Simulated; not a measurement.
Cell and atoms:

```
W O
1.0
     7.44347    0.00000    0.00000
    -3.72173    6.44623    0.00000
     0.00000    0.00000    3.82725
W O
3 9
Cartesian
  1.8609 3.2231 0.0000
  5.5826 3.2231 0.0000
  3.7217 0.0000 0.0000
  0.0000 2.7621 0.0000
  1.3296 5.0652 0.0000
  3.7217 3.6841 0.0000
  5.0514 1.3811 0.0000
  5.5826 3.2231 1.9136
  3.7217 0.0000 1.9136
  1.8609 3.2231 1.9136
  -1.3296 5.0652 0.0000
  2.3921 1.3811 0.0000
```

Q: Summarise the structure in words.

A: The structure is one of WO3. It is primitive hexagonal, space group P6/mmm (No. 191). The cell comprises 3 formula units: 3 W, 9 O. The coordination shell of W holds six O in an octahedral arrangement at 1.91 Å. O bonds to two W at 1.91 Å. The bonds build a three-dimensional framework.

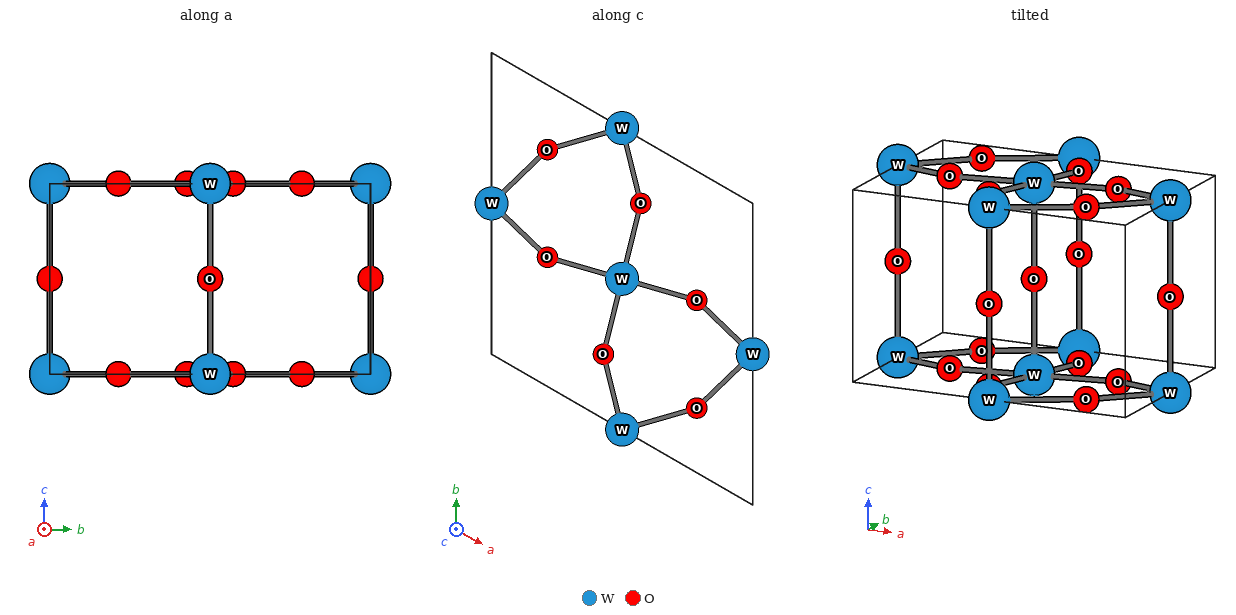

Shown here is a ball-and-stick view of the crystal, taken along the a axis, along the c axis and slightly off an axis. The conventional unit cell is drawn as a box.

Starting structure: a structure listed in the Materials Project. The structure drawn was relaxed with DFT PBE+U, scalar-relativistic, plane waves, PAW.

Time and hardware: a run of the PBE+U cell relaxation behind this (12 atoms in its input) took 75 s on 2 threads of Intel Xeon Platinum 8375C (Ice Lake), with a peak memory of 0.9 GiB. Command: `dft run input.yaml --threads 2 --pin off --max-ram 5120MiB --backend cpu --events-out ev --progress --plain --runs-dir out`. The host was shared, and the program was a development build.
